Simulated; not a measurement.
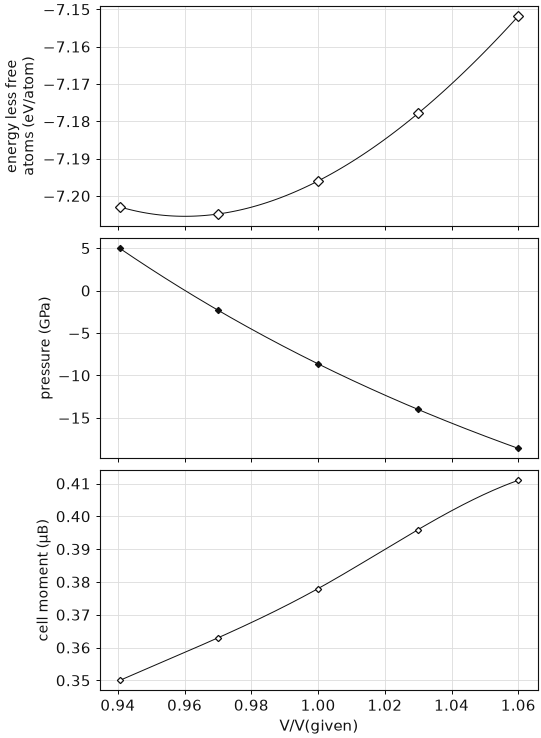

The figure shows the energy less free atoms, pressure and cell moment against V/V(given) for BeCo, space group Pm-3m (No. 221).

Cell as given: a = 2.572 Å, b = 2.572 Å, c = 2.572 Å, α = 90.00°, β = 90.00°, γ = 90.00°; 2 atoms.

How it was computed, with an electronic-structure code: periodic Kohn-Sham DFT of a crystal at fixed atoms, scaled to the stated factor times the given cell; pressure positive in compression, energy less spherical unpolarised free atoms. Level: LDA, collinear spin. The state reached is ferromagnetic.

| setting | value |
| --- | --- |
| method | all-electron LAPW |
| relativity | scalar |
| k mesh | 13×13×13 |
| occupations | Fermi–Dirac |
| smearing width | 0.03 eV |
| basis error target | 0.5 (meV/atom) |
| nucleus | Gaussian |

V(given) is 8.50 Å³/atom.

Tabulate the plotted points.

```tsv
V/V(given)	energy less free atoms (eV/atom)	pressure (GPa)	cell moment (μB)
0.941	-7.2029	5.0	0.350
0.970	-7.2048	-2.3	0.363
1.000	-7.1960	-8.6	0.378
1.030	-7.1778	-14.0	0.396
1.060	-7.1518	-18.6	0.411
```

Caveats: the moment on Co can depend on the start.

Cost: 5 timed runs behind this (inputs of 2 atoms) took 25 to 32 s of wall time each (median 25 s), on one thread of Arm Neoverse V2. Launch command: `dft run input.yaml --threads 1 --pin off --max-ram 3072MiB --backend cpu --events-out ev --progress --plain --runs-dir out`. The hosts were shared with other jobs. The program was a development build.
